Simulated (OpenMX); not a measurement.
## Energy of RbH along an even scaling of the cell

System: RbH (Fm-3m, 2 atoms in the cell).
Method: Kohn-Sham DFT of a periodic cell, PBE, OpenMX 2013 PBE set, no spin polarisation (OpenMX 3.8.5).

The 7 runs differ only in the geometry, by an even scaling of the cell at fixed fractional positions. The structure derives from an entry of the Crystallography Open Database.

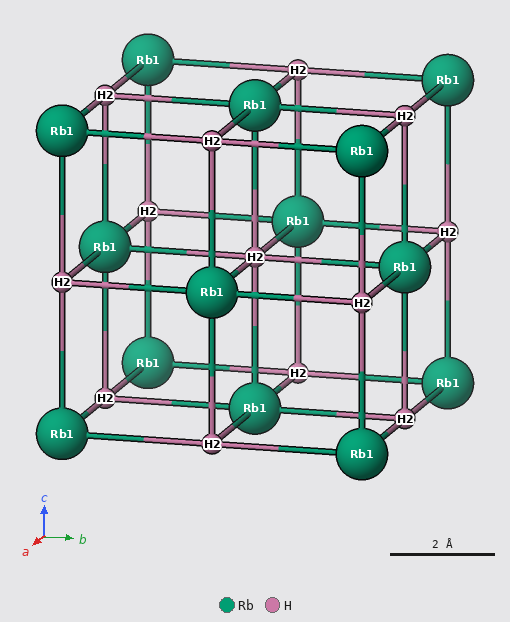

Figure 1. The structure of run 4 (ball-and-stick view of the cell 4 times as large as that of the calculation, set on its symmetry axes, seen slightly off an axis; atoms are numbered from 1 in the order of the input).

**Input of run 4**
```
System.CurrrentDirectory             ./
System.Name                          RbH
DATA.PATH                            ./DFT_DATA13
level.of.stdout                      1
level.of.fileout                     1
Species.Number                       2
<Definition.of.Atomic.Species
  Rb  Rb11.0-s3p2d2          Rb_PBE13
  H   H6.0-s2p1              H_PBE13
Definition.of.Atomic.Species>

Atoms.Number                         2
Atoms.SpeciesAndCoordinates.Unit     FRAC
<Atoms.SpeciesAndCoordinates
    1  Rb    0.0000000000    0.0000000000    0.0000000000   4.500  4.500
    2  H     0.5000000000    0.5000000000    0.5000000000   0.500  0.500
Atoms.SpeciesAndCoordinates>

Atoms.UnitVectors.Unit               Ang
<Atoms.UnitVectors
     0.0000000000    3.0185000000    3.0185000000
     3.0185000000    0.0000000000    3.0185000000
     3.0185000000    3.0185000000    0.0000000000
Atoms.UnitVectors>

scf.XcType                           GGA-PBE
scf.SpinPolarization                 off
scf.ElectronicTemperature            580.226
scf.energycutoff                     300.0
scf.maxIter                          100
scf.EigenvalueSolver                 band
scf.Kgrid                            9 9 9
scf.Mixing.Type                      rmm-diisk
scf.Init.Mixing.Weight               0.05
scf.Min.Mixing.Weight                0.001
scf.Max.Mixing.Weight                0.3
scf.Mixing.History                   25
scf.Mixing.StartPulay                8
scf.criterion                        1.0e-8
scf.stress.tensor                    on
MD.Type                              nomd
```

Command:
```bash
openmx RbH.dat -nt 1 > RbH.std
```

Run 5 has the same physical settings and fractional positions; its lattice vectors (Å) are:
```
   0.000000    3.038491    3.038491
   3.038491    0.000000    3.038491
   3.038491    3.038491    0.000000
```

**Results, with one run withheld**

| run | volume per atom (Å³) | free energy per atom, from the lowest run given (meV) | gap on the mesh (eV) |
| --- | --- | --- | --- |
| 1 | 25.852 | 5.65 | 3.00 |
| 2 | 26.402 | 2.92 | 3.01 |
| 3 | 26.953 | 0.99 | 3.02 |
| 4 | 27.503 | 0.00 | 3.02 |
| 5 | 28.053 | ? | ? |
| 6 | 28.603 | 0.02 | 3.03 |
| 7 | 29.153 | 1.05 | 3.03 |

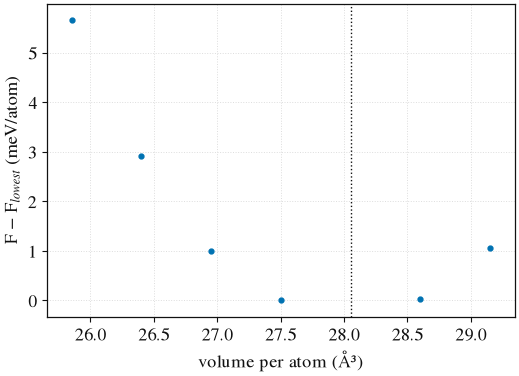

Figure 2. Free energy per atom of the runs given; the dotted line marks run 5.

What should run 5 give?

A cubic polynomial in V^(−2/3) (the Birch–Murnaghan form), fitted to the 6 runs given, misses them by at most 0.04 meV per atom. With x = V^(−2/3) − 0.11011 Å⁻², it reads F = 0.15563 + 582.43 x + 1.6839e+05 x² − 6.8072e+05 x³ (meV per atom). At run 5 it gives −0.34 meV per atom, and the run itself gives −0.33. The fit has its minimum at 28.020 Å³ per atom, where V d²F/dV² gives 10.3 GPa: the bulk modulus at this level, since symmetry fixes the shape and the positions.

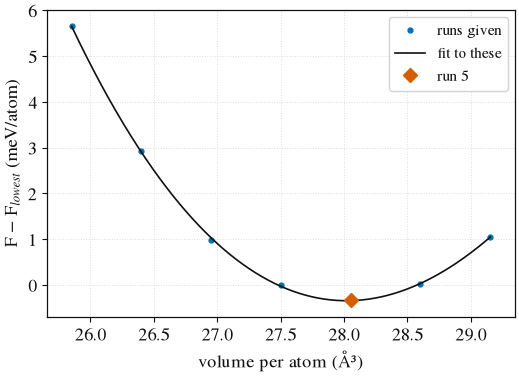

Figure 3. The fit and the withheld run.

**Some lines of the output (run 5)**
```
[...]
  Cell_Volume =    378.617091811887 (Bohr^3)
        Total energy (Hartree) at MD = 1
   kloop=0
   kloop=1
   kloop=364
```

Notes: With a small basis of atomic orbitals these values can differ much from converged plane-wave results.

Time and hardware: 7 timed runs behind this (PBE single point; inputs of 2 atoms) took 91 s to 1.9 min of wall time each (median 1.8 min), on one thread of Arm Neoverse V1. The hosts were shared with other jobs.
